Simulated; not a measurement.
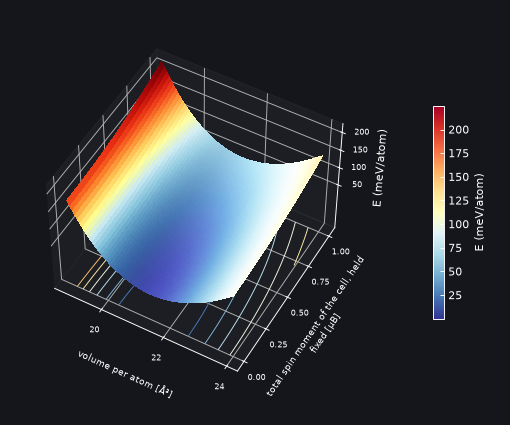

Energy landscape of TePt (P6_3/mmc, No. 194; 4 atoms in the cell). 
- The energy is mapped over volume and a fixed ferromagnetic moment.
- The first coordinate is: volume per atom; the second: total spin moment of the cell, held fixed.
- Nothing is relaxed (shape and fractional coordinates fixed).
- The scan uses a 9 × 11 grid.
- Points are written as (first, second).
- Energies: meV/atom, counted from the lowest grid point.
- The moment is held fixed and parallel; antiferromagnetic orders weren't tried.
- These are results of DFT PBEsol, scalar-relativistic, plane waves, PAW, not measurements. Settings: cutoff 420 eV, k-mesh 12×12×8 in the order of the run's cell vectors, gaussian smearing 0.15 eV.

Drawn: a relief with its contours projected below, the highest walls cut off. Between grid points the surface is interpolated. 

Q: Where are the wells?

A: The lowest grid point is at (21.40 Å³, 0.0 μB). It lies on the edge of the map, which is a mirror line here (the non-magnetic state). The highest grid point, (18.83 Å³, 1.0 μB), lies 225 meV/atom above the lowest.

The values on the grid:

```tsv
second ↓, first →	18.83	19.47	20.11	20.75	21.40	22.04	22.68	23.32	23.96
1.0	225	142	88	57	47	53	73	104	145
0.9	214	132	78	48	38	44	64	96	137
0.8	205	123	69	40	30	36	57	89	130
0.7	197	115	62	32	23	29	50	82	124
0.6	190	108	55	26	16	24	44	77	119
0.5	184	103	50	21	11	19	40	72	114
0.4	179	98	45	16	7	15	36	69	111
0.3	175	94	42	13	4	12	33	66	108
0.2	173	92	39	11	2	9	31	64	106
0.1	171	91	38	9	0	8	30	63	105
0.0	171	90	38	9	0	8	29	62	105
```

The whole map (99 points run) took 16 min on 4 threads of Arm Neoverse V2 (shared host).

PAW datasets: the set soft_1.
